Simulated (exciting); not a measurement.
## Mo: 7 runs along one coordinate

System: Mo (Im-3m, 1 atom in the cell).
Method: Kohn-Sham DFT of a periodic cell, PBEsol, all-electron LAPW+lo, shipped species files, no spin polarisation (exciting sodium).

The 7 runs differ only in the geometry, by an even scaling of the cell at fixed fractional positions. The structure derives from a Materials Project entry.

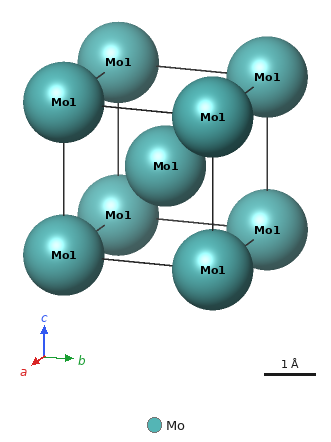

Figure 1. The structure of run 4 (spheres-only view of the cell 2 times as large as that of the calculation, set on its symmetry axes, seen slightly off an axis; atoms are numbered from 1 in the order of the input). An atom can appear more than once, as a periodic image.

**Input of run 4**
```
<input>
  <title>Mo</title>
  <structure speciespath="./" tshift="false">
    <crystal scale="1">
      <basevect>-2.992965190616 2.992965190616 2.992965190616</basevect>
      <basevect>2.992965190616 -2.992965190616 2.992965190616</basevect>
      <basevect>2.992965190616 2.992965190616 -2.992965190616</basevect>
    </crystal>
    <species speciesfile="Mo.xml" rmt="2.3">
      <atom coord="0.000000000000 0.000000000000 0.000000000000"/>
    </species>
  </structure>
  <groundstate do="fromscratch" ngridk="12 12 12" rgkmax="9" gmaxvr="14" lmaxapw="10" lmaxmat="10" lmaxvr="8" xctype="GGA_PBE_SOL" stype="Fermi Dirac" swidth="0.00183747" nempty="12" ValenceRelativity="iora*" epsengy="1e-05" epspot="1e-05" maxscl="60" tforce="true" outputlevel="normal"/>
  <properties>
    <chargedensityplot>
      <plot3d>
        <box grid="14 14 14">
          <origin coord="0 0 0"/>
          <point coord="1 0 0"/>
          <point coord="0 1 0"/>
          <point coord="0 0 1"/>
        </box>
      </plot3d>
    </chargedensityplot>
    <elfplot>
      <plot3d>
        <box grid="14 14 14">
          <origin coord="0 0 0"/>
          <point coord="1 0 0"/>
          <point coord="0 1 0"/>
          <point coord="0 0 1"/>
        </box>
      </plot3d>
    </elfplot>
    <exccplot>
      <plot3d>
        <box grid="14 14 14">
          <origin coord="0 0 0"/>
          <point coord="1 0 0"/>
          <point coord="0 1 0"/>
          <point coord="0 0 1"/>
        </box>
      </plot3d>
    </exccplot>
  </properties>
</input>
```

Command:
```bash
OMP_NUM_THREADS=1 exciting_smp
```

Lattice vectors (Å) and fractional positions of run 4:
```
  -1.583809    1.583809    1.583809
   1.583809   -1.583809    1.583809
   1.583809    1.583809   -1.583809
Mo  0.000000  0.000000  0.000000
```

Run 3 has the same physical settings and fractional positions; its lattice vectors (Å) are:
```
  -1.573179    1.573179    1.573179
   1.573179   -1.573179    1.573179
   1.573179    1.573179   -1.573179
```

**Results, with one run withheld**

```csv
run,volume per atom (Å³),"free energy per atom, from the lowest run given (meV)"
1,14.938,9.49
2,15.256,0.00
3,15.574,?
4,15.892,16.39
5,16.209,39.59
6,16.527,71.31
7,16.845,110.84
```

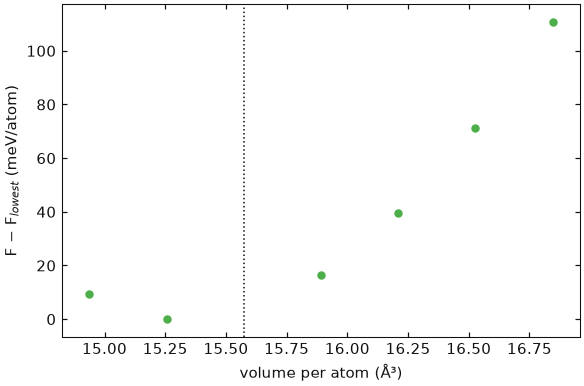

Figure 2. Free energy per atom of the runs given; the dotted line marks run 3.

Estimate the energy of run 3 from the others.

A cubic polynomial in V^(−2/3) (the Birch–Murnaghan form), fitted to the 6 runs given, misses them by at most 0.06 meV per atom. With x = V^(−2/3) − 0.15801 Å⁻², it reads F = 18.124 − 9267.7 x + 1.1507e+06 x² + 2.4506e+06 x³ (meV per atom). At run 3 it gives 2.77 meV per atom, and the run itself gives 2.75. The fit has its minimum at 15.338 Å³ per atom, where V d²F/dV² gives 287 GPa: the bulk modulus at this level, since symmetry fixes the shape and the positions.

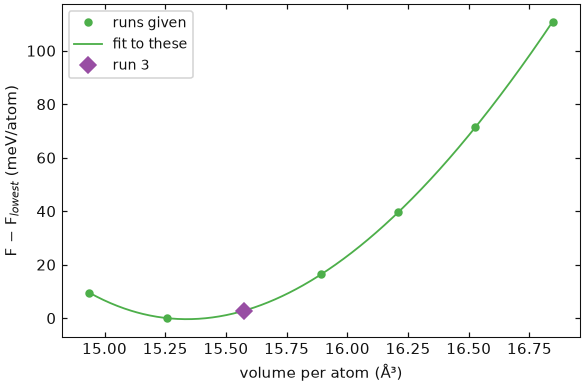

Figure 3. The fit and the withheld run.

**Some lines of the output (run 3)**
```
[...]
 Fermi energy                               :         0.51333823
 DOS at Fermi energy (states/Ha/cell)       :         7.91695163
 Absolute change in total energy   (target) :  0.447179E-04  ( 0.100000E-04)
 Total energy                               :     -4047.43884782
 Fermi energy                               :         0.51333821
 DOS at Fermi energy (states/Ha/cell)       :         7.91694900
 Absolute change in total energy   (target) :  0.199081E-05  ( 0.100000E-04)
 Total energy                               :     -4047.43885173
 Fermi energy                               :         0.51333820
 DOS at Fermi energy (states/Ha/cell)       :         7.91694933
 Absolute change in total energy   (target) :  0.390353E-05  ( 0.100000E-04)
 Total energy                               :     -4047.43885206
 Fermi energy                               :         0.51333819
 DOS at Fermi energy (states/Ha/cell)       :         7.91694944
```

Wall times: PBEsol equation of state (6 runs), 17 to 20 s each; PBEsol single point, 28 s. They ran on one thread of Arm Neoverse V2. The times give a sense of scale, and aren't a controlled comparison. The hosts were shared, so the times are rough.
